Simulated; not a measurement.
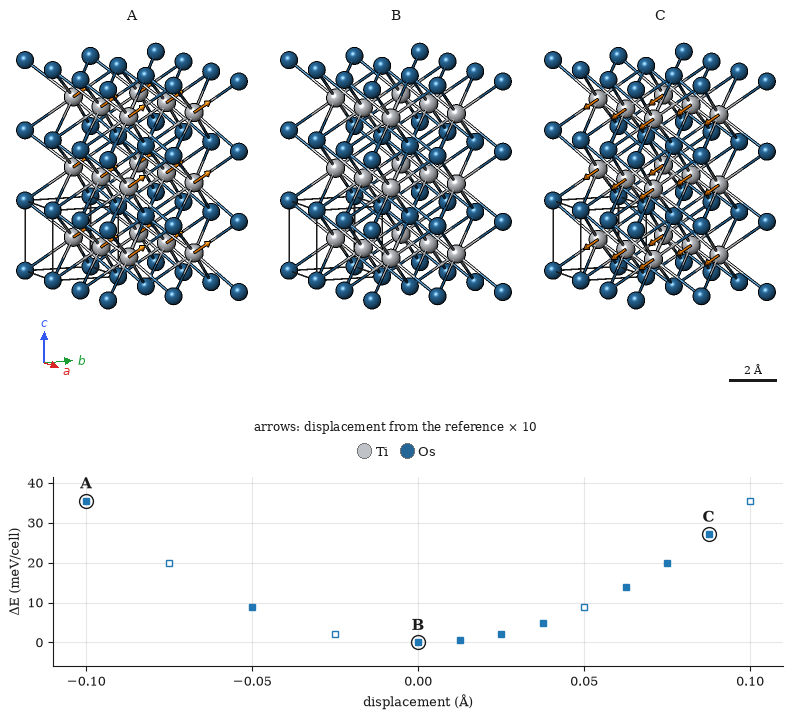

A crystal of TiOs (Pm-3m): the whole Ti sublattice is shifted rigidly, towards the nearest copy of atom 2 (Os) at 2.667 Å, all else fixed. The lettered frames are marked on the plot. Hollow markers are points alike by symmetry, not computed again. Style: ball-and-stick. Shown: the cell of the calculation, repeated 3 × 2 × 3 with one cell outlined, slightly off an axis. Orange arrows: displacements from the reference.

Computed with DFT PBEsol, scalar-relativistic, plane waves, PAW. (plane-wave cutoff 420 eV; k-point mesh 16 × 16 × 16; occupations gaussian; smearing width 0.15 eV; no spin polarisation). Energies (free energies at the smearing named) are counted from the cell as listed in its source, which wasn't relaxed.

### Read off the main features of the energy profile.

The lowest computed point lies at the displacement 0.00 Å (0.0 meV/cell). The end points stand at 35.5 meV/cell (−0.10 Å) and 35.5 meV/cell (0.10 Å). A fit over the points gives a curvature at zero of about 7 eV/Å² per cell. The well is symmetric. At the highest point the shortest interatomic distance is 2.57 Å, against 2.67 Å in the reference. The distortion takes the space group from Pm-3m to R3m.

Run times: 9 of the runs behind this (PBEsol single point; inputs of 2 atoms) took 6.1 to 20 s of wall time each (median 15 s), on one thread of Arm Neoverse V1 or Arm Neoverse V2. Launch command: `dft run input.yaml --threads 1 --pin off --max-ram 2560MiB --backend cpu --events-out ev --progress --plain --runs-dir out`. The hosts were shared, so the times are rough. The program was a development build.
